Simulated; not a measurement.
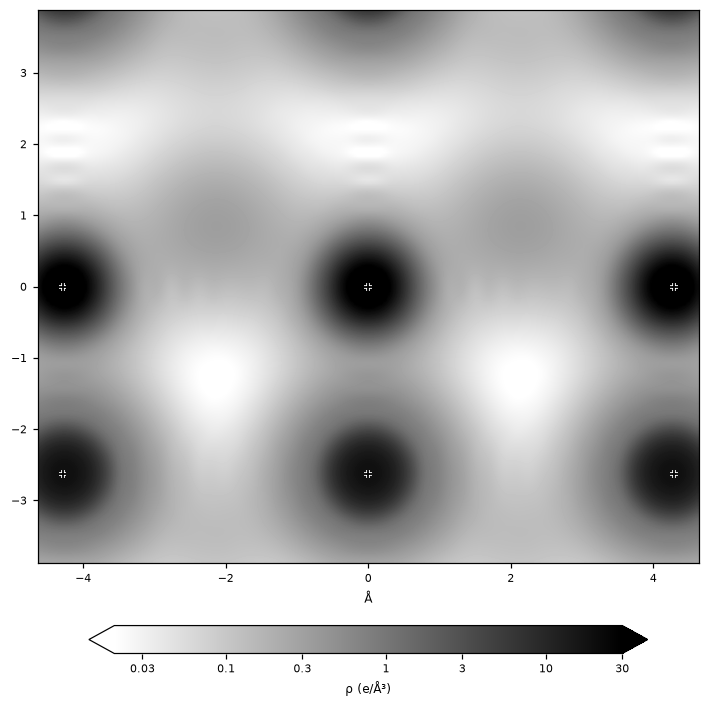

The valence electron density on a plane through atoms (crosses mark nuclei in the plane).

Computed with DFT, PBE, plane waves, PAW.

Candidates:
A. ZrS3, a = 5.15 Å, b = 3.64 Å, c = 9.01 Å, α = 90.00°, β = 97.40°, γ = 90.00°. Space group P2₁/m; a structure from a database of computed crystals, not necessarily the ambient phase; started from the database structure prototype, which need not be the ambient phase.
B. CuI, a = 4.29 Å, b = 4.29 Å, c = 7.06 Å, α = 90.00°, β = 90.00°, γ = 120.00°. Space group P6₃mc; a structure from a database of computed crystals, not necessarily the ambient phase; started from the database structure prototype, which need not be the ambient phase; computed without spin polarisation.
C. CdS, a = 4.20 Å, b = 4.20 Å, c = 6.83 Å, α = 90.00°, β = 90.00°, γ = 120.00°. Space group P6₃mc; a structure from a database of computed crystals, not necessarily the ambient phase; started from the database structure prototype, which need not be the ambient phase.

**Which candidate gave the map?**

Candidate B: CuI on the (010) plane of the conventional cell, which holds Cu and I. Cu–I (2.63 Å): ρ at the midpoint is about 0.43 e/Å³, with its minimum of 0.33 e/Å³ about 1.1 Å from Cu.

Wall times: PBE relaxation (2 runs, 4 atoms), 5.1 to 17 s each; PBE band structure (8 atoms), 16 s. They ran on 2 threads of AMD EPYC 7R13 (Zen 3). Launch command of the longest: `dft run input.yaml --threads 2 --pin off --max-ram 20275MiB --backend cpu --events-out ev --progress --plain --runs-dir out`. This isn't a like-for-like benchmark. The hosts were shared, so the times are rough. The program was a development build.
